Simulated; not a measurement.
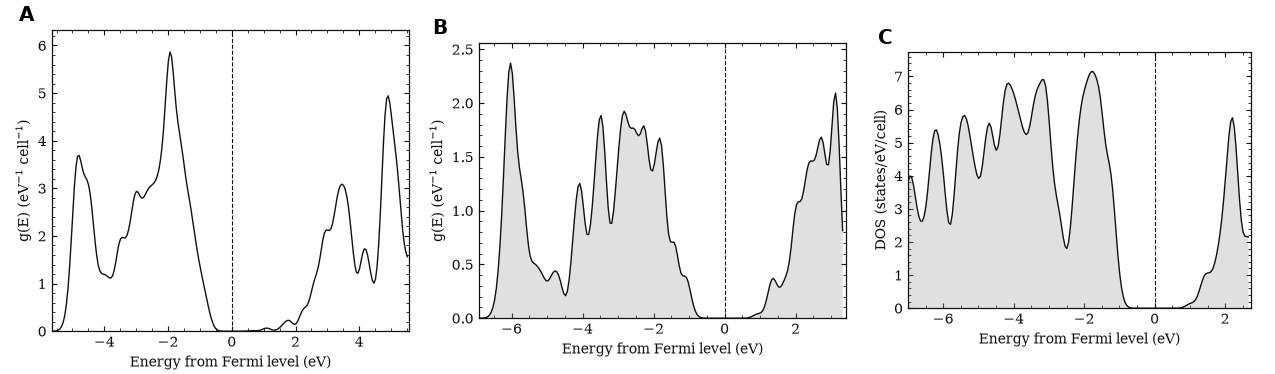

Three computed total densities of states (energies from the Fermi level, put mid-gap where there is a gap; curves built from the levels of the k mesh are broadened by Gaussians of 0.3 to 0.4 eV).

Question: Match each plot to its system.
1. AlAs, space group F-43m (No. 216), 2 atoms in the cell, zincblende type, hydrostatic strain +1.0%; r2SCAN, the program
2. CdS, space group P6_3mc, 4 atoms in the cell, wurtzite type, hydrostatic strain −2.0%; PBE, the program
3. Ta$_{2}$O$_{5}$, space group P2/m, 7 atoms in the cell, epitaxial (xy) strain +3.0%; PBE, the program

Answer: A is 2 (CdS: gap 1.3 eV, 4 atoms in the cell); B is 1 (AlAs: gap 1.9 eV, 2 atoms in the cell); C is 3 (Ta$_{2}$O$_{5}$: gap 2.0 eV, 7 atoms in the cell).

Cost: 3 timed runs behind this (inputs of 2 to 7 atoms) needed 2 to 12 s of wall time each, on 2 threads of AMD EPYC 7R13 (Zen 3). The hosts were shared with other jobs. The program was a development build.
